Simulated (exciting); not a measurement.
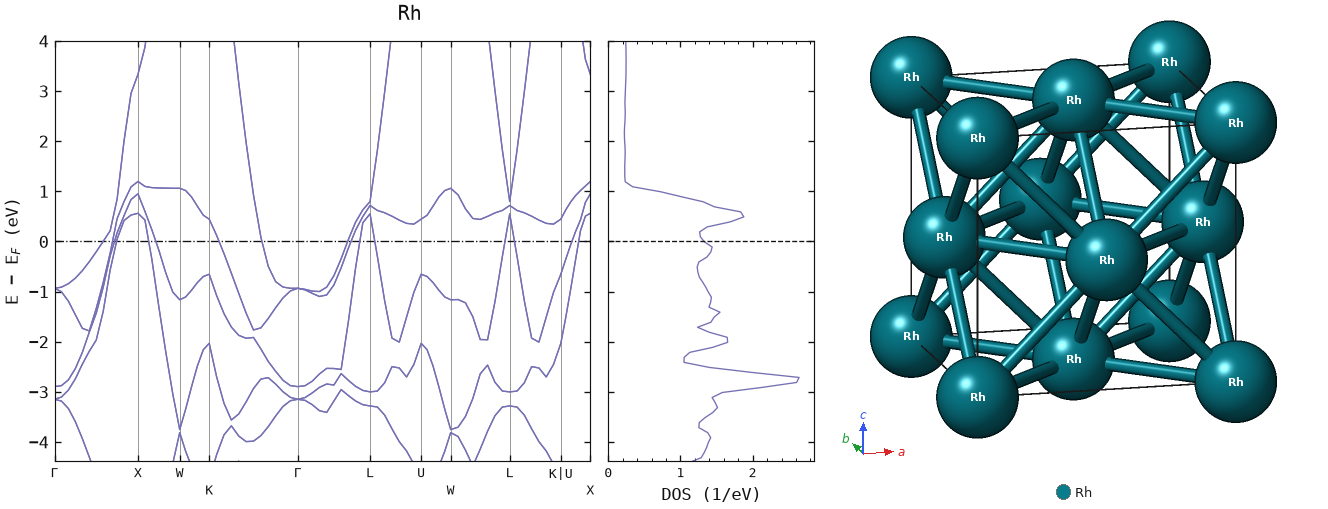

Band structure and density of states, beside the structure. Energies are counted from the Fermi level.

System: fcc Rh, space group Fm-3m, 1 atom in the primitive cell.

```xyz
1
Lattice="0.0000 1.8979 1.8979 1.8979 0.0000 1.8979 1.8979 1.8979 0.0000" Properties=species:S:1:pos:R:3 pbc="T T T"
Rh    0.0000    0.0000    0.0000
```

Method: PBE, all-electron LAPW+lo, shipped species files, valence relativity iora*, spin-orbit coupling, no magnetisation, 9×9×9 k mesh, Fermi-Dirac smearing of 0.05 eV (exciting sodium).

> Metal, semiconductor or insulator?

A metal: 8 spinor bands cross the Fermi level along this path (the two partners of a degenerate pair count as two).

> Which levels at W lie nearest to the Fermi level?

At W the nearest levels lie 1.16 eV below and 1.06 eV above the Fermi level.

> On which lines of the path do bands cross the Fermi level?

Bands cross the Fermi level on Γ–X, X–W, K–Γ, Γ–L, L–U, W–L, L–K and U–X, and not on W–K and U–W.

The k mesh is thin for a metal, so its Fermi level is uncertain by some hundredths of an eV. The k mesh is thin for a density of states, so fine features aren't converged. Bands are joined in order of energy, so crossings between the computed points show as kinks or gaps.

The PBE band structure with spin-orbit coupling behind this took 66 s on one thread of Intel Xeon Platinum 8488C (Sapphire Rapids). Launch command: `OMP_NUM_THREADS=1 exciting_smp`. The host was shared, so the time is rough.
